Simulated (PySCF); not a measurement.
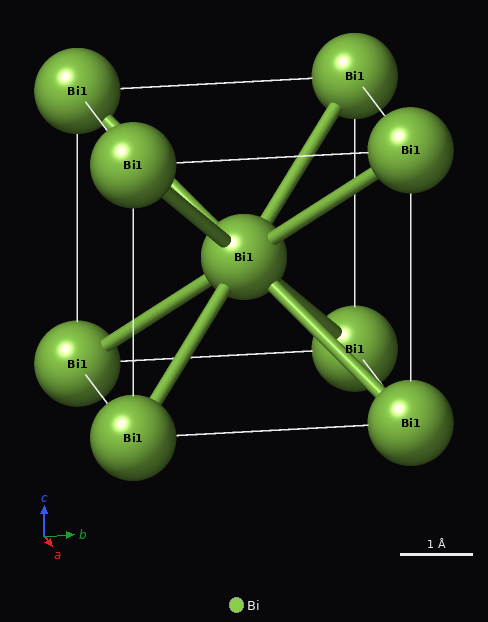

*The input geometry (ball-and-stick view of the cell 2 times as large as that of the calculation, set on its symmetry axes, seen slightly off an axis; atoms are numbered from 1 in the order of the input). An atom can appear more than once, as a periodic image.*

Near neighbours in the periodic cell (some may lie outside the picture): Bi has 8 Bi at 3.43 Å.

Charges calculation of Bi

Bi (Im-3m, 1 atom in the cell), computed with Kohn-Sham DFT of a periodic cell in Gaussian orbitals, PBE0(a), DZVP-MOLOPT-HYB/GTH-HYB (UZH), no spin polarisation (PySCF 2.14.0).

The structure derives from a Materials Project entry. It belongs to a series of runs on one base structure; here: exact exchange share = 0.15.

The program's output
```
UserWarning: Electron number 5 and spin 0 are not consistent in cell

  warnings.warn('Electron number %d and spin %d are not consistent '
Discarded 0 diffused primitive functions, 0 contracted functions

PySCF version 2.14.0

[INPUT] verbose = 4
[INPUT] num. atoms = 1
[INPUT] num. electrons = 5
[INPUT] charge = 0
[INPUT] spin (= nelec alpha-beta = 2S) = 0
[INPUT] symmetry False subgroup None
[INPUT] Mole.unit = angstrom
[INPUT] Symbol           X                Y                Z      unit          X                Y                Z       unit  Magmom
[INPUT]  1 Bi     0.000000000000   0.000000000000   0.000000000000 AA    0.000000000000   0.000000000000   0.000000000000 Bohr   0.0

nuclear repulsion = -6.07452348123798
number of shells = 3
number of NR pGTOs = 45
number of NR cGTOs = 13
basis = DZVP-MOLOPT-HYB-GTH-q5
ecp = {}
lattice vectors  a1 [-3.744361040, 3.744361040, 3.744361040]
                 a2 [3.744361040, -3.744361040, 3.744361040]
                 a3 [3.744361040, 3.744361040, -3.744361040]
dimension = 3
low_dim_ft_type = None
Cell volume = 209.987
exp_to_discard = 0.02
rcut = 37.626386337465576 (nimgs = [8 8 8])
precision = 1e-08
pseudo = GTH-HYB-q5
ke_cutoff = 50
    = [23 23 23] mesh (12167 PWs)

******** <class 'pyscf.pbc.scf.smearing.SmearingKRKS'> ********
method = SmearingKRKS
initial guess = minao
damping factor = 0
level_shift factor = 0
DIIS = <class 'pyscf.scf.diis.CDIIS'>
diis_start_cycle = 1
diis_space = 8
diis_damp = 0
SCF conv_tol = 1e-07
SCF conv_tol_grad = None
SCF max_cycles = 60
direct_scf = True
direct_scf_tol = 1e-13

******** PBC SCF flags ********
N kpts = 64
Exchange divergence treatment (exxdiv) = ewald
    madelung (= occupied orbital energy shift) = 0.12149046962475872
    Total energy shift due to Ewald probe charge = -1/2 * Nelec*madelung = -0.303726174062
Smearing method = fermi
DF object = <pyscf.pbc.df.df.GDF object>
XC functionals = 0.15*HF + 0.85*GGA_X_PBE, GGA_C_PBE
small_rho_cutoff = 0
Uniform grid, mesh = [23 23 23]
Set gradient conv threshold to 0.000316228

******** <class 'pyscf.pbc.df.rsdf_builder._RSNucBuilder'> ********
mesh = [9 9 9] (729 PWs)
ke_cutoff = 7.5088431653412675
omega = 0.34915350792702987
exclude_d_aux = False
exclude_dd_block = True
j2c_eig_always = False
has_long_range = True
nelec by numeric integration = 4.999999999999984
init E= -5.57924629543331
    sigma = 0.00183747  Optimized mu = 0.244231941872  entropy = 0.224332305263
nelec by numeric integration = 4.9999999999999565
    Total E(T) = -5.51268211338202  Free energy = -5.51309431726297  E0 = -5.5128882153225
cycle= 1 E= -5.51268211338202  delta_E= 0.0666  |g|= 0.0589  |ddm|= 18.7
    sigma = 0.00183747  Optimized mu = 0.245134001812  entropy = 0.210912546921
nelec by numeric integration = 4.999999999999988
    Total E(T) = -5.51274320096117  Free energy = -5.51313074643876  E0 = -5.51293697369996
cycle= 2 E= -5.51274320096117  delta_E= -6.11e-05  |g|= 0.000919  |ddm|= 0.193
    sigma = 0.00183747  Optimized mu = 0.245271252203  entropy = 0.210908926702
nelec by numeric integration = 4.999999999999987
    Total E(T) = -5.51274325483129  Free energy = -5.51313079365683  E0 = -5.51293702424406
cycle= 3 E= -5.51274325483129  delta_E= -5.39e-08  |g|= 2.78e-05  |ddm|= 0.00937
    sigma = 0.00183747  Optimized mu = 0.245267482215  entropy = 0.210908999652
nelec by numeric integration = 4.999999999999987
    Total E(T) = -5.51274325473566  Free energy = -5.51313079369525  E0 = -5.51293702421545
Extra cycle  E= -5.51274325473566  delta_E= 9.56e-11  |g|= 1.61e-06  |ddm|= 0.000331
converged SCF energy = -5.51274325473566
levels (eV)
k  0.0000  0.0000  0.0000   -7.551 12.891 12.891 12.891 19.881 19.881 19.881 24.208
k  0.0000 -0.0000  0.2500   -6.370 6.070 10.575 12.066 17.559 17.625 23.456 24.249
k  0.0000 -0.0000  0.5000   -4.207 1.252 9.170 11.309 15.084 16.002 26.599 27.281
k  0.0000 -0.0000  0.7500   -6.370 6.070 10.575 12.066 17.559 17.625 23.456 24.249
k  0.0000  0.2500 -0.0000   -6.370 6.070 10.575 12.066 17.559 17.625 23.456 24.249
k  0.0000  0.2500  0.2500   -4.391 3.028 5.510 10.270 17.454 19.929 24.378 26.015
k  0.0000  0.2500  0.5000   -4.391 3.028 5.510 10.270 17.454 19.929 24.378 26.015
k  0.0000  0.2500  0.7500   -6.370 6.070 10.575 12.066 17.559 17.625 23.456 24.249
k  0.0000  0.5000 -0.0000   -4.207 1.252 9.170 11.309 15.084 16.002 26.599 27.281
k  0.0000  0.5000  0.2500   -4.391 3.028 5.510 10.270 17.454 19.929 24.378 26.015
k  0.0000  0.5000  0.5000   -4.207 1.252 9.170 11.309 15.084 16.002 26.599 27.281
k  0.0000  0.5000  0.7500   -4.391 3.028 5.510 10.270 17.454 19.929 24.378 26.015
k  0.0000  0.7500 -0.0000   -6.370 6.070 10.575 12.066 17.559 17.625 23.456 24.249
k  0.0000  0.7500  0.2500   -6.370 6.070 10.575 12.066 17.559 17.625 23.456 24.249
k  0.0000  0.7500  0.5000   -4.391 3.028 5.510 10.270 17.454 19.929 24.378 26.015
k  0.0000  0.7500  0.7500   -4.391 3.028 5.510 10.270 17.454 19.929 24.378 26.015
k  0.2500  0.0000  0.0000   -6.370 6.070 10.575 12.066 17.559 17.625 23.456 24.249
k  0.2500 -0.0000  0.2500   -4.391 3.028 5.510 10.270 17.454 19.929 24.378 26.015
k  0.2500  0.0000  0.5000   -4.391 3.028 5.510 10.270 17.454 19.929 24.378 26.015
k  0.2500 -0.0000  0.7500   -6.370 6.070 10.575 12.066 17.559 17.625 23.456 24.249
k  0.2500  0.2500 -0.0000   -4.391 3.028 5.510 10.270 17.454 19.929 24.378 26.015
k  0.2500  0.2500  0.2500   -3.511 4.211 4.211 4.211 24.693 24.693 24.693 27.728
k  0.2500  0.2500  0.5000   -4.391 3.028 5.510 10.270 17.454 19.929 24.378 26.015
k  0.2500  0.2500  0.7500   -5.209 5.983 8.226 8.226 15.398 22.176 23.582 23.644
k  0.2500  0.5000 -0.0000   -4.391 3.028 5.510 10.270 17.454 19.929 24.378 26.015
k  0.2500  0.5000  0.2500   -4.391 3.028 5.510 10.270 17.454 19.929 24.378 26.015
k  0.2500  0.5000  0.5000   -3.220 2.635 6.729 7.784 15.286 17.736 22.014 25.534
k  0.2500  0.5000  0.7500   -3.220 2.635 6.729 7.784 15.286 17.736 22.014 25.534
k  0.2500  0.7500 -0.0000   -6.370 6.070 10.575 12.066 17.559 17.625 23.456 24.249
k  0.2500  0.7500  0.2500   -5.209 5.983 8.226 8.226 15.398 22.177 23.582 23.644
k  0.2500  0.7500  0.5000   -3.220 2.635 6.729 7.784 15.286 17.736 22.014 25.534
k  0.2500  0.7500  0.7500   -5.209 5.983 8.226 8.226 15.398 22.177 23.582 23.644
k  0.5000  0.0000  0.0000   -4.207 1.252 9.170 11.309 15.084 16.002 26.599 27.281
k  0.5000  0.0000  0.2500   -4.391 3.028 5.510 10.270 17.454 19.929 24.378 26.015
k  0.5000 -0.0000  0.5000   -4.207 1.252 9.170 11.309 15.084 16.002 26.599 27.281
k  0.5000  0.0000  0.7500   -4.391 3.028 5.510 10.270 17.454 19.929 24.378 26.015
k  0.5000  0.2500 -0.0000   -4.391 3.028 5.510 10.270 17.454 19.929 24.378 26.015
k  0.5000  0.2500  0.2500   -4.391 3.028 5.510 10.270 17.454 19.929 24.378 26.015
k  0.5000  0.2500  0.5000   -3.220 2.635 6.729 7.784 15.286 17.736 22.014 25.534
k  0.5000  0.2500  0.7500   -3.220 2.635 6.729 7.784 15.286 17.736 22.014 25.534
Mulliken charges [-0.]
 ** Mulliken pop on meta-lowdin orthogonal AOs **
 ** Mulliken pop  **
pop of  0 Bi 6s           1.75835
pop of  0 Bi 7s           0.06332
pop of  0 Bi 6px          0.26656
pop of  0 Bi 6py          0.26656
pop of  0 Bi 6pz          0.94082
pop of  0 Bi 7px          0.37876
pop of  0 Bi 7py          0.37876
pop of  0 Bi 7pz          0.48419
pop of  0 Bi 6dxy         0.13866
pop of  0 Bi 6dyz         0.04279
pop of  0 Bi 6dz^2        0.13866
pop of  0 Bi 6dxz         0.06934
pop of  0 Bi 6dx2-y2      0.07323
 ** Mulliken atomic charges  **
charge of    0Bi =      0.00000
```

The run was set up as follows.

Input file
```python
import json
import numpy as np
from pyscf.pbc import gto, scf, dft, df
from pyscf.pbc.tools import pyscf_ase
from ase.io import read

atoms = read('POSCAR')
cell = pyscf_ase.cell_from_ase(atoms)
cell.basis = 'DZVP-MOLOPT-HYB-GTH-q5'
cell.pseudo = 'GTH-HYB-q5'
cell.ke_cutoff = 50  # hartree
cell.exp_to_discard = 0.02
cell.precision = 1e-08
cell.max_memory = 5880  # MB
cell.verbose = 4
cell.build()

res = {}
kpts = cell.make_kpts([4, 4, 4])
mf = dft.KRKS(cell, kpts, xc='0.15*HF + 0.85*GGA_X_PBE, GGA_C_PBE', exxdiv='ewald')
mf = mf.density_fit()
mf.with_df._cderi = 'cderi.h5'  # three-centre integrals saved by an earlier run on this cell, basis and mesh
mf.grids = dft.gen_grid.UniformGrids(cell)
mf = mf.smearing(sigma=0.00183747, method='fermi')  # hartree
mf.conv_tol = 1e-07
mf.max_cycle = 60

mf.kernel()
res.update(converged=bool(mf.converged), e_tot=mf.e_tot, nelec=cell.nelectron, nao=cell.nao, mesh=list(map(int, cell.mesh)), a=cell.lattice_vectors().tolist(), coords=cell.atom_coords().tolist(),
           mo_energy=[np.real(x).tolist() for x in mf.mo_energy], mo_occ=[np.real(x).tolist() for x in mf.mo_occ])
res.update(e_free=mf.e_free, e_zero=mf.e_zero)
res.update(kpts=cell.get_scaled_kpts(kpts).tolist())
res['parts'] = {k: float(np.real(v)) for k, v in mf.scf_summary.items() if np.isscalar(v)}
json.dump(res, open('results.json', 'w'))
if not mf.converged:
    raise SystemExit('SCF not converged')

print('levels (eV)')
for i, kp in enumerate(res['kpts'][:40]):
    print('k %7.4f %7.4f %7.4f  ' % tuple(kp), ' '.join('%.3f' % (x * 27.211386) for x in res['mo_energy'][i][:8]))

# Mulliken populations
dm, s = np.asarray(mf.make_rdm1()), np.asarray(mf.get_ovlp())
sites = cell.aoslice_by_atom()[:, 2:]
tot = np.einsum('kij,kji->i', dm, s).real / len(kpts)
res['mulliken'] = [cell.atom_charge(i) - tot[a0:a1].sum() for i, (a0, a1) in enumerate(sites)]
print('Mulliken charges', np.round(res['mulliken'], 5))
res['meta_lowdin'] = mf.mulliken_meta()[1].tolist()
res['done'] = True
json.dump(res, open('results.json', 'w'))
```

File POSCAR
```
Bi
1.0
   -1.9814305318      1.9814305318      1.9814305318
    1.9814305318     -1.9814305318      1.9814305318
    1.9814305318      1.9814305318     -1.9814305318
Bi
1
Direct
    0.0000000000      0.0000000000      0.0000000000
```

Command:
```bash
OMP_NUM_THREADS=4 python -u run.py > log
```

Summary

| quantity | value |
| --- | --- |
| outcome | converged |
| space group (tolerance 0.01 Å) | Im-3m (229) |
| electrons treated | 5 |
| free energy | −150.0199 eV |
| total energy | −150.0094 eV |
| Fermi energy | 6.674 eV |
| gap on the k-point mesh | none (metallic) |
| hardware | 4 threads of Arm Neoverse V1, 24 GiB of memory available, shared host |
| wall time | 75 s (CPU time 2.5 min) |
| peak memory | 0.77 GiB |

Notes

Points of doubt noted for this run: coarse mesh; mesh coarse for exact exchange. Spin–orbit coupling is left out, which matters for Bi. The k-point mesh may be coarse for a cell of this size, so the results may not be converged.
